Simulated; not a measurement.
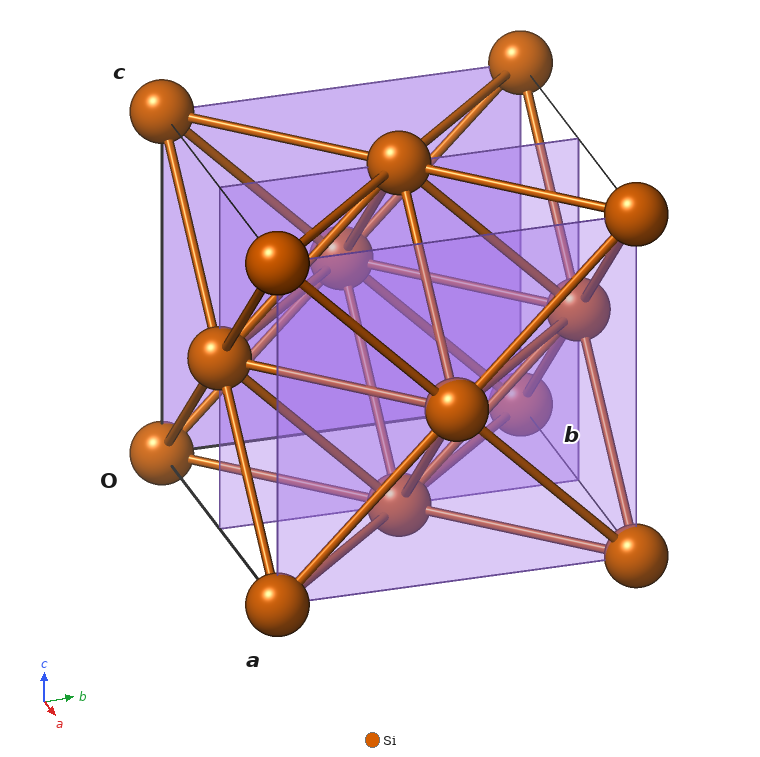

For Si, the input geometry of an electronic-structure calculation (not necessarily at equilibrium): every member of one family of equally spaced planes, hx + ky + lz = a whole number, that cuts the unit cell is shaded (one member passes through the origin O). All values are computed from the atomic coordinates in the standard setting (tolerance 0.002 Å).

a = 3.822 Å, b = 3.822 Å, c = 3.822 Å, α = 90.00°, β = 90.00°, γ = 90.00°.

**Index the planes.**

(2 0 0); the opposite sign names the same planes. The member next to the origin meets the axes a at 1/2, b never, c never.

**What is the spacing?**

d = 1.911 Å.

**Which atoms of the cell lie in these planes (within 0.03 Å)?**

all 4 Si.

**The space group is Fm-3m (No. 225). How many reflections hkl are equivalent to this one (itself included), and does it occur?**

6 reflections are equivalent in the Laue class m-3m. The space group allows the reflection.

Timing: the PBE+D3(BJ) single point behind this took 1.9 s of wall time on one thread (processor not recorded). The program was a development build.
